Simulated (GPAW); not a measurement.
# SnSe2 (P-3m1) in GPAW: notebook, part 2 of 2

GPAW 26.7.0. Earlier steps stand in the parts before.

## 3. Relaxation of cell and atoms, PBEsol+D3

run.py reads:

```python
from ase import Atoms
from ase.calculators.mixing import SumCalculator
from ase.filters import FrechetCellFilter
from ase.io import write
from ase.optimize import BFGS
from dftd3.ase import DFTD3
from gpaw import GPAW, PW, setup_paths

setup_paths.insert(0, '.')

atoms = Atoms(['Sn', 'Se', 'Se'],
              cell=[[3.811, 0.0, 0.0],
                    [-1.9055, 3.3004228138, 0.0],
                    [0.0, 0.0, 6.136]],
              scaled_positions=[[0.0, 0.0, 0.0],
                                [0.6666666667, 0.3333333333, 0.751],
                                [0.3333333333, 0.6666666667, 0.249]],
              pbc=True)

calc = GPAW(mode=PW(600),
            xc='PBEsol',
            kpts={'size': (6, 6, 3), 'gamma': True},
            occupations={'name': 'fermi-dirac', 'width': 0.05},
            nbands=24,
            convergence={'density': 1e-05, 'forces': 0.0001},
            maxiter=150,
            txt='gpaw.txt')
atoms.calc = SumCalculator([calc, DFTD3(method='pbesol', damping='d3zero')])
opt = BFGS(FrechetCellFilter(atoms), trajectory='relax.traj', logfile='-')
done = opt.run(fmax=0.02, steps=60)
calc.write('gs.gpw')
write('result.traj', atoms)
print('Converged:', done)
print('Cell:', atoms.cell.cellpar().round(4))
print('Volume:', round(atoms.get_volume(), 4))
print(atoms.get_scaled_positions().round(5))
```

Potentials or basis: PAW data sets generated in the run's folder for this functional, pw.

Command:

```
$ gpaw-setup -f PBEsol Se Sn
$ OMP_NUM_THREADS=1 python run.py
```

gpaw.txt:

```text
__  _  _
 | _ |_)|_||  |
 |__||  | ||/\| - 26.7.0

Input parameters:
  mode=PW(ecut=600.0),
  convergence={'density': 1e-05, 'forces': 0.0001},
  kpts=MonkhorstPack(size=(6, 6, 3), gamma=True),
  maxiter=150,
  nbands=24,
  occupations=Occupations(name='fermi-dirac', width=0.05),
  xc=XC(name='PBEsol')

Diagonalizing LCAO Hamiltonian
Converting LCAO to pw mode

             Se

         Se

       Sn

Atoms  # Å, Bohr magnetons
|   | symbol |         x |        y |        z |    initial magnetic moments |
|---|--------|-----------|----------|----------|-----------------------------|
| 0 |     Sn |  0.000000 | 0.000000 | 0.000000 | ( 0.0000,  0.0000,  0.0000) |
| 1 |     Se |  1.905500 | 1.100141 | 4.608136 | ( 0.0000,  0.0000,  0.0000) |
| 2 |     Se | -0.000000 | 2.200282 | 1.527864 | ( 0.0000,  0.0000,  0.0000) |

Unit cell  # Å
| periodic |         x |        y |        z |  lengths |     angles |
|----------|-----------|----------|----------|----------|------------|
|      yes |  3.811000 | 0.000000 | 0.000000 | 3.811000 |  90.000000 |
|      yes | -1.905500 | 3.300423 | 0.000000 | 3.811000 |  90.000000 |
|      yes |  0.000000 | 0.000000 | 6.136000 | 6.136000 | 120.000000 |

Number of symmetries: 12
Symmetry operations  # r_c * U_cc + t_c -> r_c
[... 2163 lines left out ...]
  Extrapolated:    -13.162207
[... 57 lines left out ...]
Atoms  # Å, Bohr magnetons
|   | symbol |         x |         y |        z |    initial magnetic moments |
|---|--------|-----------|-----------|----------|-----------------------------|
| 0 |     Sn | -0.000000 | -0.000000 | 0.000000 | ( 0.0000,  0.0000,  0.0000) |
| 1 |     Se |  1.893785 |  1.093377 | 4.492702 | ( 0.0000,  0.0000,  0.0000) |
| 2 |     Se | -0.000000 |  2.186754 | 1.577838 | ( 0.0000,  0.0000,  0.0000) |

Unit cell  # Å
| periodic |         x |        y |        z |  lengths |     angles |
|----------|-----------|----------|----------|----------|------------|
|      yes |  3.787569 | 0.000000 | 0.000000 | 3.787569 |  90.000000 |
|      yes | -1.893785 | 3.280131 | 0.000000 | 3.787569 |  90.000000 |
|      yes |  0.000000 | 0.000000 | 6.070540 | 6.070540 | 120.000000 |

Number of symmetries: 12
Symmetry operations  # r_c * U_cc + t_c -> r_c
|    | kind |            matrix            |
|----|------|------------------------------|
|  0 |  σ   |  1, 1, 0,  0,-1, 0,  0, 0, 1 |
|  1 |  S6  |  1, 1, 0, -1, 0, 0,  0, 0,-1 |
|  2 |  E   |  1, 0, 0,  0, 1, 0,  0, 0, 1 |
|  3 |  C2  |  1, 0, 0, -1,-1, 0,  0, 0,-1 |
|  4 |  C2  |  0, 1, 0,  1, 0, 0,  0, 0,-1 |
|  5 |  C3  |  0, 1, 0, -1,-1, 0,  0, 0, 1 |
|  6 |  S6  |  0,-1, 0,  1, 1, 0,  0, 0,-1 |
|  7 |  σ   |  0,-1, 0, -1, 0, 0,  0, 0, 1 |
|  8 |  σ   | -1, 0, 0,  1, 1, 0,  0, 0, 1 |
[... 718 lines left out ...]
       Sn

Atoms  # Å, Bohr magnetons
|   | symbol |         x |        y |        z |    initial magnetic moments |
|---|--------|-----------|----------|----------|-----------------------------|
| 0 |     Sn | -0.000000 | 0.000000 | 0.000000 | ( 0.0000,  0.0000,  0.0000) |
| 1 |     Se |  1.900884 | 1.097476 | 4.409628 | ( 0.0000,  0.0000,  0.0000) |
| 2 |     Se | -0.000000 | 2.194952 | 1.579515 | ( 0.0000,  0.0000,  0.0000) |

Unit cell  # Å
| periodic |         x |         y |         z |  lengths |     angles |
|----------|-----------|-----------|-----------|----------|------------|
|      yes |  3.801769 |  0.000000 |  0.000000 | 3.801769 |  90.000000 |
|      yes | -1.900884 |  3.292428 | -0.000000 | 3.801769 |  90.000000 |
|      yes |  0.000000 | -0.000000 |  5.989143 | 5.989143 | 120.000000 |
[... 220 lines left out ...]
Forces  # eV/Ang
|        x |        y |        z |
|----------|----------|----------|
| -0.00000 |  0.00000 |  0.00000 |  # Sn   0
| -0.00000 |  0.00000 | -0.00604 |  # Se   1
|  0.00000 | -0.00000 |  0.00604 |  # Se   2

# Writing to gs.gpw (mode='')
```

stdout:

```text
Step          Energy          fmax
BFGS:    0      -13.699774        0.558184
BFGS:    1      -13.710091        0.435438
BFGS:    2      -13.724638        0.132448
BFGS:    3      -13.725373        0.128149
BFGS:    4      -13.728793        0.134696
BFGS:    5      -13.729518        0.102932
BFGS:    6      -13.729782        0.068703
BFGS:    7      -13.730002        0.052652
BFGS:    8      -13.730684        0.073268
BFGS:    9      -13.731627        0.088393
BFGS:   10      -13.732903        0.073863
BFGS:   11      -13.733478        0.038118
BFGS:   12      -13.733602        0.007240
Converged: True
Cell: [  3.8018   3.8018   5.9891  90.      90.     120.    ]
Volume: 74.9664
[[0.      0.      0.     ]
 [0.66667 0.33333 0.73627]
 [0.33333 0.66667 0.26373]]
```

It took 1.7 min on 1 thread of AMD EPYC 9R45 (Zen 5), shared host; peak memory 0.29 GiB.

What came out:

* Free energy: -13.7338 eV
* Relaxed volume: 24.99 Å³/atom
* Relaxed cell: a = 3.802 Å, b = 3.802 Å, c = 5.989 Å, α = 90.00°, β = 90.00°, γ = 120.00°
* Space group after relaxing: P-3m1 (No. 164)
* Energy gained by relaxing: 11.3 meV/atom
* Ionic steps: 13
* Pressure after relaxing: 0.0 GPa
* Largest force after relaxing: 0.005 eV/Å
* Band gap on the k mesh: 0.52 eV, indirect (least direct gap 0.89 eV)
* Dispersion energy per atom: -0.192 eV

Forces on the atoms (eV/Å):
```
Sn   0.000  0.000  0.000
Se   0.000  0.000 -0.005
Se   0.000  0.000  0.005
```

The path:
| step | energy change (eV) | largest force (eV/Å) | pressure (GPa) | volume (Å³) |
| --- | --- | --- | --- | --- |
| 1 | 0.0000 | 0.5582 | 1.36 | 77.18 |
| 2 | -0.0103 | 0.4346 | 0.81 | 77.42 |
| 3 | -0.0249 | 0.0661 | -0.69 | 78.03 |
| 4 | -0.0256 | 0.0454 | -0.71 | 77.94 |
| 5 | -0.0290 | 0.0259 | -0.44 | 77.00 |
| 6 | -0.0297 | 0.0066 | -0.17 | 76.58 |
| 7 | -0.0300 | 0.0207 | 0.02 | 76.37 |
| 8 | -0.0302 | 0.0378 | 0.12 | 76.24 |
| 9 | -0.0309 | 0.0695 | 0.31 | 75.89 |
| 10 | -0.0319 | 0.0893 | 0.45 | 75.42 |
| 11 | -0.0331 | 0.0754 | 0.41 | 74.95 |
| 12 | -0.0337 | 0.0338 | 0.18 | 74.87 |
| 13 | -0.0338 | 0.0052 | 0.02 | 74.97 |

Final structure:
```yaml
crystal:
  lattice:
    - [3.80177, 0.00000, 0.00000]
    - [-1.90088, 3.29243, 0.00000]
    - [0.00000, 0.00000, 5.98914]
  atoms:
    - { symbol: Sn, position: [0.00000, 0.00000, 0.00000] }
    - { symbol: Se, position: [0.66667, 0.33333, 0.73627] }
    - { symbol: Se, position: [0.33333, 0.66667, 0.26373] }
```

Levels at points of the mesh, in eV from the valence-band top:
```
           k point  band 11  band 12  band 13  band 14  band 15  band 16
(0.00, 0.00, 0.00)    -0.44    -0.44    -0.02     0.86     2.93     4.59
(0.50, 0.50, 0.00)    -2.67    -1.65    -0.29     1.19     3.53     4.99
```

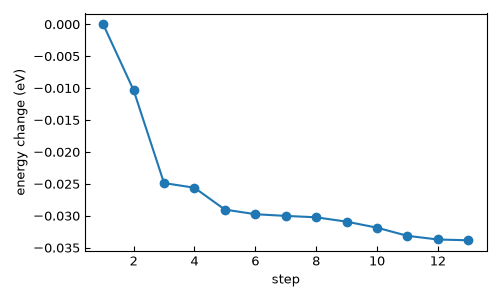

Energy along the run.

Caveat: later steps reuse the first step's grids; spin-orbit coupling is left out, which moves the levels of the heavy elements; an odd mesh through Γ misses points on the zone boundary, where band edges often lie.

## 4. Relaxation of cell and atoms, PBEsol+D3(BJ)

Changes to run.py since step 3:

```diff
@@ -27,3 +27,3 @@
             txt='gpaw.txt')
-atoms.calc = SumCalculator([calc, DFTD3(method='pbesol', damping='d3zero')])
+atoms.calc = SumCalculator([calc, DFTD3(method='pbesol', damping='d3bj')])
 opt = BFGS(FrechetCellFilter(atoms), trajectory='relax.traj', logfile='-')
```

Command:

```
$ gpaw-setup -f PBEsol Se Sn
$ OMP_NUM_THREADS=1 python run.py
```

Run time: 1.7 min. Hardware: 1 thread of AMD EPYC 9R45 (Zen 5), shared host; peak memory 0.28 GiB.

Results (log left out):

```yaml
Free_energy: -14.1819 eV
Relaxed_volume: 24.17 Å³/atom
Relaxed_cell: a = 3.784 Å, b = 3.784 Å, c = 5.849 Å, α = 90.00°, β = 90.00°, γ = 120.00°
Space_group_after_relaxing: P-3m1 (No. 164)
Energy_gained_by_relaxing: 19.6 meV/atom
Ionic_steps: 13
Pressure_after_relaxing: 0.0 GPa
Band_gap_on_the_k_mesh: 0.42 eV, indirect (least direct gap 0.82 eV)
Dispersion_energy_per_atom: -0.350 eV
```

Step by step:
| step | energy change (eV) | largest force (eV/Å) | pressure (GPa) | volume (Å³) |
| --- | --- | --- | --- | --- |
| 1 | 0.0000 | 0.5579 | 0.28 | 77.18 |
| 2 | -0.0089 | 0.4605 | -0.08 | 77.23 |
| 3 | -0.0295 | 0.0372 | -1.47 | 77.17 |
| 4 | -0.0321 | 0.0058 | -1.45 | 76.90 |
| 5 | -0.0432 | 0.0594 | -0.59 | 74.77 |
| 6 | -0.0452 | 0.0046 | -0.09 | 74.17 |
| 7 | -0.0465 | 0.0582 | 0.28 | 73.82 |
| 8 | -0.0481 | 0.1035 | 0.52 | 73.53 |
| 9 | -0.0518 | 0.1586 | 0.82 | 72.92 |
| 10 | -0.0557 | 0.1511 | 0.81 | 72.40 |
| 11 | -0.0581 | 0.0803 | 0.41 | 72.32 |
| 12 | -0.0586 | 0.0190 | 0.07 | 72.47 |
| 13 | -0.0587 | 0.0011 | 0.00 | 72.51 |

Final structure:
```
CELL_PARAMETERS angstrom
3.78355 0.00000 0.00000
-1.89178 3.27665 0.00000
0.00000 0.00000 5.84861
ATOMIC_POSITIONS crystal
Sn 0.00000 0.00000 0.00000
Se 0.66667 0.33333 0.72973
Se 0.33333 0.66667 0.27027
```

Levels at points of the mesh, in eV from the valence-band top:
```csv
k point,band 10,band 11,band 12,band 13,band 14,band 15,band 16,band 17
"(0.00, 0.00, 0.00)",-0.76,-0.62,-0.62,-0.03,0.79,2.85,4.53,4.53
"(0.50, 0.50, 0.00)",-3.57,-2.87,-1.97,-0.36,1.21,3.41,4.72,4.80
```

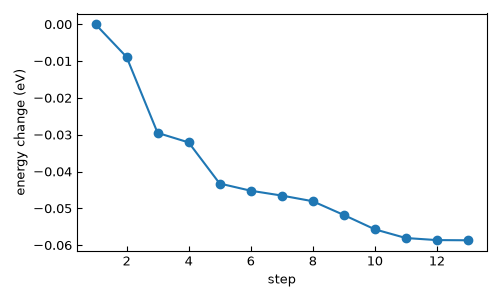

Energy along the run.

Caveat: later steps reuse the first step's grids; spin-orbit coupling is left out, which moves the levels of the heavy elements; an odd mesh through Γ misses points on the zone boundary, where band edges often lie. Zero-point motion and thermal expansion aren't in these numbers.

## 5. Overview

```csv
level,gap on the mesh (eV),pressure (GPa),V0 (Å³/atom),largest force (eV/Å)
PBEsol,0.62,0.0,26.13,0.02
PBEsol+D3,0.52,0.0,24.99,0.01
PBEsol+D3(BJ),0.42,0.0,24.17,-
```

Alike in all rows: task relaxation of cell and atoms; potentials or basis PAW data sets generated in the run's folder for this functional, pw; no spin polarisation; cell relaxed; k mesh 6 × 6 × 3; cutoff (eV) 600; smearing fermi-dirac 0.05 eV.

Caveats: later steps reuse the first step's grids; spin-orbit coupling is left out, which moves the levels of the heavy elements; an odd mesh through Γ misses points on the zone boundary, where band edges often lie; this functional lacks dispersion, which binds the layers, so pressure and spacing across them come out too large (some runs).

Total energies depend on the potentials used, so only differences within one code and one set of settings carry meaning.
